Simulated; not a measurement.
Read the following structure.

```yaml
crystal:
  lattice:
    - [4.08079, 0.00000, 0.00000]
    - [0.00000, 4.08079, 0.00000]
    - [0.00000, 0.00000, 5.55683]
  atoms:
    - { symbol: Ga, position: [0.00000, 0.00000, 0.00000] }
    - { symbol: As, position: [0.50000, 0.00000, 0.75000] }
    - { symbol: Ga, position: [0.50000, 0.50000, 0.50000] }
    - { symbol: As, position: [0.00000, 0.50000, 0.25000] }
```

### Interpret the file: composition, symmetry and coordination.

The structure is one of GaAs. Its lattice is body-centred tetragonal, its space group I-4m2 (No. 119). It has 4 atoms to the cell (2 Ga, 2 As). Ga is linked to four As in a tetrahedral arrangement at 2.47 Å. Each As atom has four Ga in a tetrahedral arrangement at 2.47 Å around it. The bonds build a three-dimensional framework.

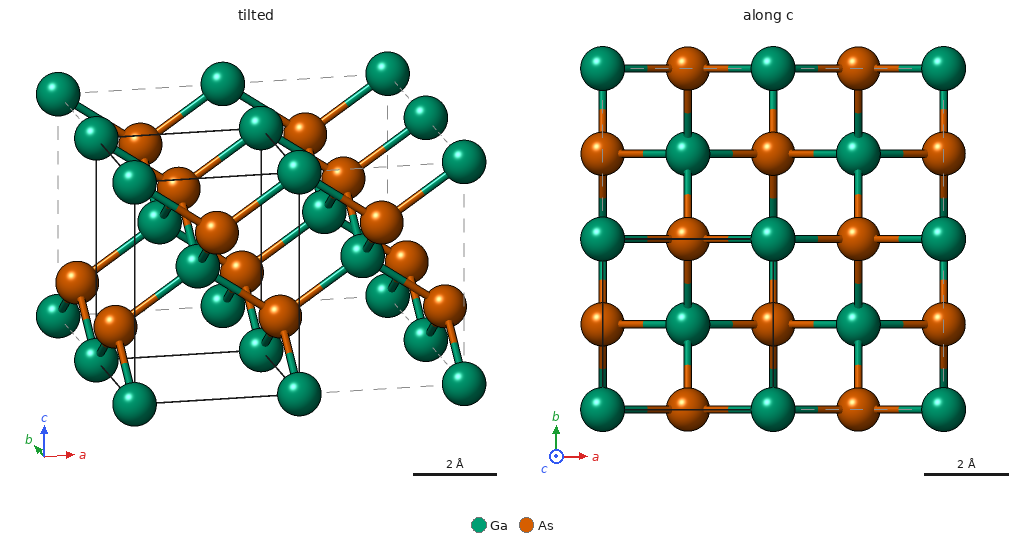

Crystal structure, ball-and-stick style, seen slightly off an axis and along the c axis. The solid box is one conventional unit cell, and 2×2×1 cells are shown. Colours: gallium teal, arsenic orange.

Its origin is a structure listed in the Materials Project. Later steps of the study changed the cell or its atoms. A calculation with the program used it as input.

The run behind this (4 atoms in its input, 3 SCF iterations) took 54 s of wall time on one thread of Arm Neoverse V1, with a peak memory of 0.45 GiB. Launch command: `dft run input.yaml --threads 1 --pin off --max-ram 2560MiB --backend cpu --events-out ev --progress --plain --runs-dir out`. The host was shared with other jobs. The program was a development build.
